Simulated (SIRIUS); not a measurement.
Consider H.

The calculation's input:

```
{
  "control": {
    "processing_unit": "cpu",
    "std_evp_solver_name": "lapack",
    "gen_evp_solver_name": "lapack",
    "verbosity": 2,
    "print_forces": true,
    "ortho_rf": true,
    "use_second_variation": true,
    "rmt_max": 3.0,
    "num_bands_to_print": 8,
    "save_wf": true
  },
  "parameters": {
    "electronic_structure_method": "full_potential_lapwlo",
    "xc_functionals": ["XC_GGA_X_PBE", "XC_GGA_C_PBE"],
    "core_relativity": "dirac",
    "valence_relativity": "iora",
    "num_fv_states": 8,
    "smearing": "fermi_dirac",
    "smearing_width": 0.0018374661,
    "pw_cutoff": 30,
    "gk_cutoff": 5.8,
    "lmax_apw": 10,
    "lmax_rho": 8,
    "lmax_pot": 8,
    "num_mag_dims": 0,
    "auto_rmt": 0,
    "ngridk": [9, 9, 9],
    "shiftk": [0, 0, 0],
    "num_dft_iter": 80,
    "energy_tol": 1e-07,
    "density_tol": 1e-05,
    "use_symmetry": true
  },
  "settings": {"tol_ne": 1e-10},
  "iterative_solver": {"type": "exact"},
  "mixer": {"type": "anderson", "beta": 0.5, "max_history": 8},
  "unit_cell": {
    "lattice_vectors": [
      [-3.1965368787, 3.1965368787, 3.8899520758],
      [3.1965368787, -3.1965368787, 3.8899520758],
      [3.1965368787, 3.1965368787, -3.8899520758]
    ],
    "atom_types": ["H"],
    "atom_files": {"H": "H.json"},
    "atoms": {"H": [[0.08199, 0.091219, -0.000556], [0.914753, 0.935284, 0.035302]]}
  }
}
```

Command:

```sh
OMP_NUM_THREADS=1 sirius.scf --input=sirius_start.json --output=start.json
OMP_NUM_THREADS=1 sirius.scf --input=sirius.json --output=output.json --task=1
```

Below, planes, directions and counts refer to the conventional cell (a = 3.16 Å, b = 3.16 Å, c = 3.16 Å, α = 98.58°, β = 115.18°, γ = 115.18°).

Space group P-1; a cell that goes back to a database of computed crystals (as listed there, or changed since), not necessarily the ambient phase.

These are results of Kohn-Sham DFT of a periodic cell, PBE, all-electron FP-LAPW in SIRIUS 7.12.0, not measurements.

What can the converged electron density tell about the bonding?

Answer. H–H (0.74 Å): ρ at the midpoint is about 1.8 e/Å³.

Does the calculation give a band gap?

Answer. It is gapped, with a Kohn–Sham gap of 8.9 eV on the k-point mesh (the band edges may lie off the mesh, which would make the gap smaller).

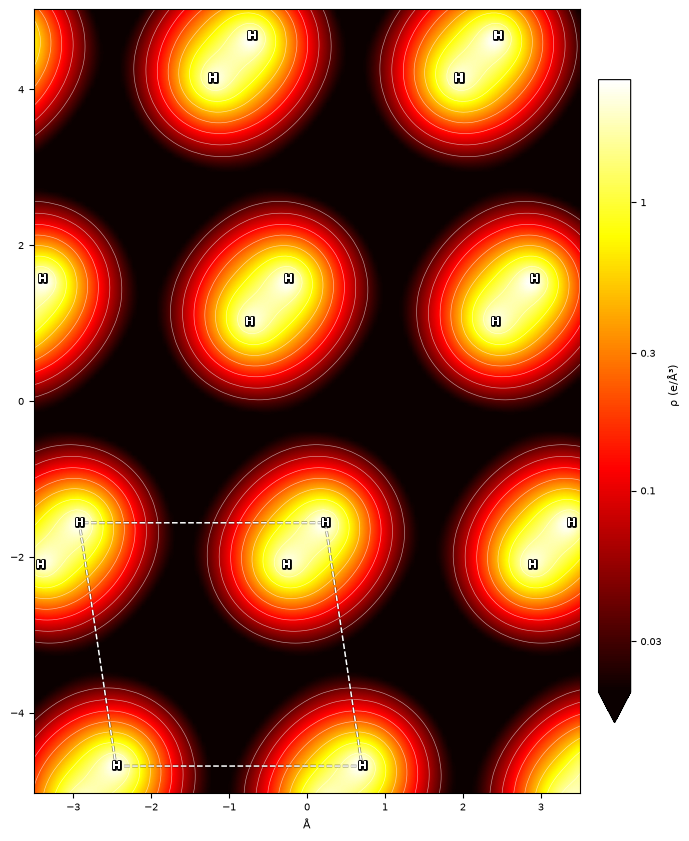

Computed electron density on the (100) plane of the conventional cell. 

The calculation treats all electrons.

Timing: the PBE single point behind this (2 atoms in its input) needed 14 min of wall time on one thread of Arm Neoverse V1. The host was shared with other jobs.
